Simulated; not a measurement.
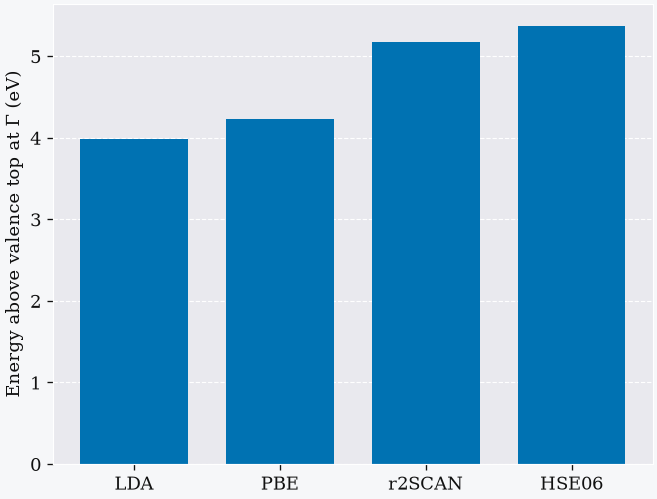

Lowest conduction level at Γ, counted from the valence-band top at Γ, by several methods on one cell of rocksalt MgS, space group Fm-3m, 2 atoms in the primitive cell, volume scaled by a factor 0.94; cubic a = 5.097 Å. All runs are without spin-orbit coupling and carry no moments. The cell is at 7 GPa in PBE. The smallest gap lies off these points.

```csv
method,program,Γ (eV)
LDA,unnamed code,3.98
PBE,unnamed code,4.23
r2SCAN,unnamed code,5.18
HSE06,unnamed code,5.37
```

> What does PBE0 give? It was run as: PBE0, built-in PAW, 6×6×6 k mesh, 420 eV cutoff, Fermi-Dirac smearing of 0.05 eV.

PBE0 keeps the long-range exact exchange that HSE06 screens off, so it lies above HSE06, here by 0.71 eV at Γ. PBE0 gives 6.08 eV at Γ, which is +1.85 eV from PBE at Γ.

> How do the methods rank at Γ?

From low to high: LDA 3.98, PBE 4.23, r2SCAN 5.18, HSE06 5.37, PBE0 6.08 eV.

Settings. LDA: built-in PAW, 9×9×9 k mesh, 420 eV cutoff, Fermi-Dirac smearing of 0.05 eV. PBE: built-in PAW, 9×9×9 k mesh, 420 eV cutoff, Fermi-Dirac smearing of 0.05 eV. r2SCAN: built-in PAW, 9×9×9 k mesh, 500 eV cutoff, Fermi-Dirac smearing of 0.05 eV. HSE06: built-in PAW, 6×6×6 k mesh, 420 eV cutoff, Fermi-Dirac smearing of 0.05 eV.

These are five of the 8 methods that were run on this cell. Runs that lie over 0.07 eV from the median of the programs for their method weren't drawn. LDA, r2SCAN, HSE06 and PBE0: the PAW data sets were made with another functional. LDA, GGA and most meta-GGA functionals understate gaps. HSE06 and PBE0: the k mesh is thin for exact exchange. Over all k points computed the smallest gap is 2.82 eV in LDA, 3.05 eV in PBE, 3.72 eV in r2SCAN, 3.95 eV in HSE06 and 4.68 eV in PBE0, and a mesh with an odd division can miss a smaller one.

Wall-clock times with 2 atoms in the input: LDA single point, 0.71 s on 2 threads; PBE single point, 1.1 s on one thread; r2SCAN single point, 2.4 s on 2 threads; PBE0 single point, 10 s on one NVIDIA H100 GPU, with 2 threads; HSE06 single point, 17 s on one NVIDIA H100 GPU, with 2 threads. They ran on 1 to 2 threads of various AMD EPYC, Arm Neoverse and Intel Xeon processors, plus one NVIDIA H100 GPU for 2 of the runs. Each time covers all that its run computed. The hosts were shared, and the program was a development build.
